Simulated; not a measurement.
Consider BaRh2.

Space group Fd-3m; spin-polarised. Net moment 0.6 μB in the 6-atom cell of the calculation; not all magnetic orders were tried. The cell comes from a database of computed structures, not from a measurement.

```yaml
crystal:
  lattice:
    - [7.91481, 0.00000, 0.00000]
    - [0.00000, 7.91481, 0.00000]
    - [0.00000, 0.00000, 7.91481]
  atoms:
    - { symbol: Ba, position: [0.00000, 0.00000, 0.00000] }
    - { symbol: Ba, position: [0.50000, 0.50000, 0.00000] }
    - { symbol: Ba, position: [0.50000, 0.00000, 0.50000] }
    - { symbol: Ba, position: [0.00000, 0.50000, 0.50000] }
    - { symbol: Ba, position: [0.25000, 0.25000, 0.25000] }
    - { symbol: Ba, position: [0.75000, 0.75000, 0.25000] }
    - { symbol: Ba, position: [0.75000, 0.25000, 0.75000] }
    - { symbol: Ba, position: [0.25000, 0.75000, 0.75000] }
    - { symbol: Rh, position: [0.87500, 0.37500, 0.12500] }
    - { symbol: Rh, position: [0.37500, 0.87500, 0.12500] }
    - { symbol: Rh, position: [0.37500, 0.37500, 0.62500] }
    - { symbol: Rh, position: [0.87500, 0.87500, 0.62500] }
    - { symbol: Rh, position: [0.87500, 0.12500, 0.37500] }
    - { symbol: Rh, position: [0.37500, 0.62500, 0.37500] }
    - { symbol: Rh, position: [0.37500, 0.12500, 0.87500] }
    - { symbol: Rh, position: [0.87500, 0.62500, 0.87500] }
    - { symbol: Rh, position: [0.62500, 0.12500, 0.12500] }
    - { symbol: Rh, position: [0.12500, 0.62500, 0.12500] }
    - { symbol: Rh, position: [0.12500, 0.12500, 0.62500] }
    - { symbol: Rh, position: [0.62500, 0.62500, 0.62500] }
    - { symbol: Rh, position: [0.62500, 0.37500, 0.37500] }
    - { symbol: Rh, position: [0.12500, 0.87500, 0.37500] }
    - { symbol: Rh, position: [0.12500, 0.37500, 0.87500] }
    - { symbol: Rh, position: [0.62500, 0.87500, 0.87500] }
```

Level of theory: DFT PBE, scalar-relativistic, plane waves, PAW.

What makes up the frontier states of this crystal?

Answer. The calculation finds no gap at the Fermi level.
The states at the Fermi level: Rh 4d (95 %) by Löwdin projection on a minimal orbital set; in space Rh about 95 % and Ba little.

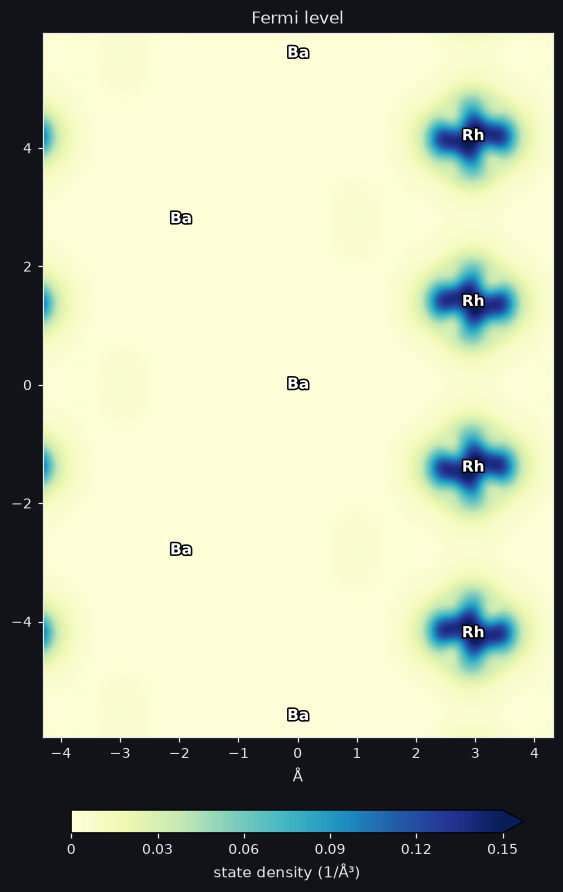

Computed densities of these states (window −0.25 to +0.25 eV about the Fermi level) on the (110) plane of the conventional cell.

In a PAW calculation such maps are meaningful between the atoms, not at the nuclei.

Of two timed runs behind this (inputs of 6 atoms), the shorter took 23 s of wall time and the longer 56 s, on 2 threads of Arm Neoverse N1. Launch command: `dft run input.yaml --threads 2 --pin off --max-ram 4096MiB --backend cpu --events-out ev --progress --plain --runs-dir out`. The hosts were shared with other jobs. The program was a development build.
